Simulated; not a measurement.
# MgCN$_{2}$: what the fields show

```
Mg N C
1.0
     3.26009    0.00000    0.00000
    -1.63004    2.82332    0.00000
     0.00000    0.00000   14.14703
Mg N C
3 6 3
Direct
  0.00000 0.00000 0.00000
  0.66667 0.33333 0.33333
  0.33333 0.66667 0.66667
  0.33333 0.66667 0.25326
  0.00000 0.00000 0.58660
  0.66667 0.33333 0.91993
  0.33333 0.66667 0.08007
  0.00000 0.00000 0.41340
  0.66667 0.33333 0.74674
  0.33333 0.66667 0.16667
  0.00000 0.00000 0.50000
  0.66667 0.33333 0.83333
```

Space group R-3m; a cell that goes back to a database of computed crystals (as listed there, or changed since), not necessarily the ambient phase; computed pressure about −4 GPa in this cell.

Theory: Kohn-Sham DFT of a periodic cell, LDA, built-in PAW accurate.

The density is the valence pseudo-density of a PAW calculation; it isn't the true density close to the nuclei.

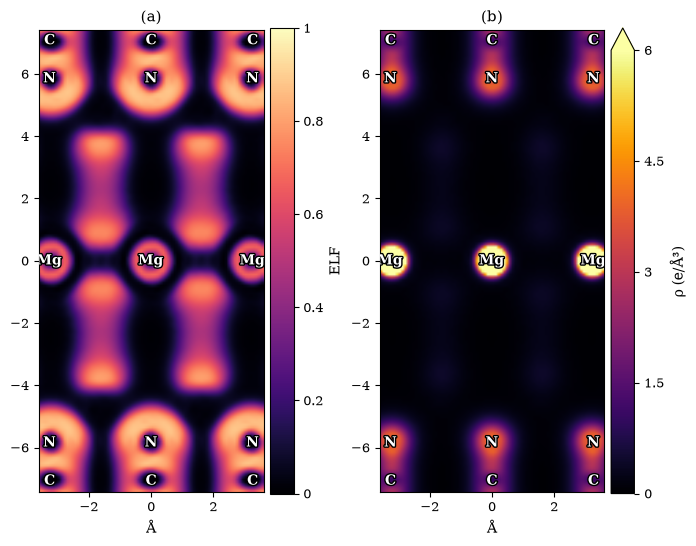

Figure 1. (a) ELF; (b) valence electron density on the (010) plane of the conventional cell.

Q: What do the fields say about this system?

A:
- Atoms in the plane: Mg, N and C.
- Atoms just off the plane (Mg, 0.9 Å away, N, 0.9 Å away and C, 0.9 Å away) can leave unmarked features too.
- C–N (1.23 Å): the density is about 3 e/Å³ at the midpoint; the ELF peaks at about 0.85 between the atoms (inside overlapping PAW spheres, so only a guide): a multiple bond.
- Between the atoms the lowest density in this plane is 0.02 e/Å³.
- The features right at Mg lie inside the PAW spheres, where the map follows smoothed inner orbitals and isn't to be read closely.

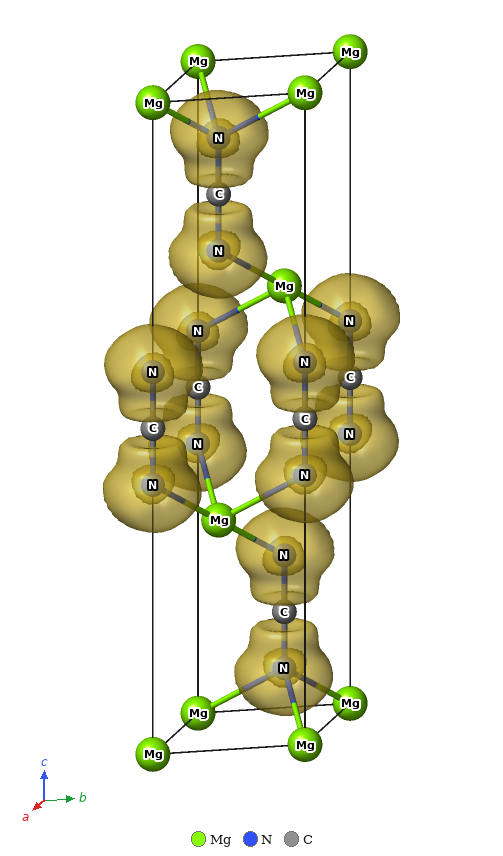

Figure 2. Isosurface of the electron localisation function at 0.7 (yellow), seen slightly off an axis. Core shells and regions of very low density are left out. Sticks mark near contacts.

Q: Describe the localisation domains.

A: The ELF exceeds this value in six regions on N in which the atom's valence shell and bonds are merged, counted in one cell of 12 atoms. Any copies at cell faces, edges or corners count once.


C–N (1.22 Å): the ELF peaks at about 0.85 between the atoms (inside overlapping PAW spheres, so only a guide); a multiple bond. Mg–N (2.20 Å): the ELF peaks at about 0.90 in the valence shell of N, 0.7 Å from its nucleus, and falls to about 0.05 next to Mg; a closed-shell, largely ionic contact.

Q: Metal or insulator at this level of theory?

A: It is gapped, with a Kohn–Sham gap of 3.6 eV at the computed k-points (the band edges may lie off the mesh, which would make the gap smaller).

Timing: the run behind this (4 atoms in its input) took 53 s of wall time on 2 threads of AMD EPYC 7R43 (Zen 3). The command was `dft run input.yaml --threads 2 --pin off --max-ram 5120MiB --backend cpu --events-out ev --progress --plain --runs-dir out`. The host was shared, and the program was a development build.
